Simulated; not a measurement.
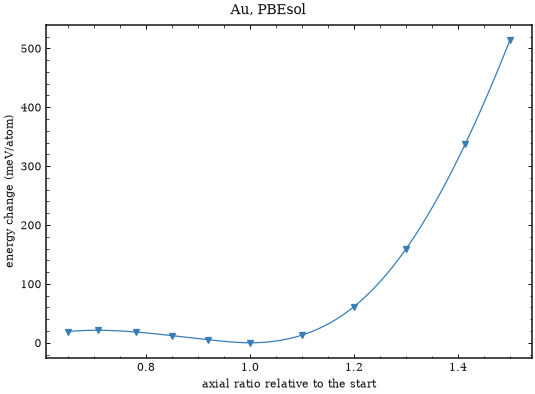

The picture above shows the energy change against relative axial ratio for Au, space group Fm-3m (No. 225).

Starting cell:
```
CELL_PARAMETERS angstrom
0.00000 2.04193 2.04193
2.04193 0.00000 2.04193
2.04193 2.04193 0.00000
ATOMIC_POSITIONS crystal
Au 0.00000 0.00000 0.00000
```

Method: deformation of a crystal at fixed volume, lengths along the axis scaled against those across it, fractional coordinates fixed, by plane-wave density functional theory with PAW datasets, free energies less that of the undisturbed cell, pressure positive in compression; scalar-relativistic. Level: PBEsol, no spin polarisation.

| setting | value |
| --- | --- |
| wave cutoff | 420 eV |
| k mesh | 28×28×28 |
| occupations | Gaussian |
| smearing width | 0.15 eV |
| k shift | (0, 0, 0) (mesh steps) |
| start | relaxed |
| path | tetragonal |
| axis direction | (0, 0, 1) (Cartesian unit vector) |

From this curve and the settings, what does the calculation give for the pressure at the same points?

The pressure goes from 0.4 GPa at relative axial ratio 0.650 to 21.8 GPa at 1.500, not monotonically, with a low of −0.1 GPa at 1.000, and changes sign near 0.94 and 1.02.

```csv
axial ratio relative to the start,pressure (GPa)
0.650,0.4
0.707,0.3
0.780,0.3
0.850,0.2
0.920,0.0
1.000,-0.1
1.100,0.4
1.200,2.6
1.300,6.9
1.414,14.5
1.500,21.8
```

Time and hardware: 11 of the runs behind this (PBEsol single point) needed 11 to 37 s of wall time each (median 30 s), on one thread of AMD EPYC (Zen 3). Launch command: `dft run input.yaml --threads 1 --pin off --max-ram 2560MiB --backend cpu --events-out ev --progress --plain --runs-dir out`. The hosts were shared with other jobs. The program was a development build.
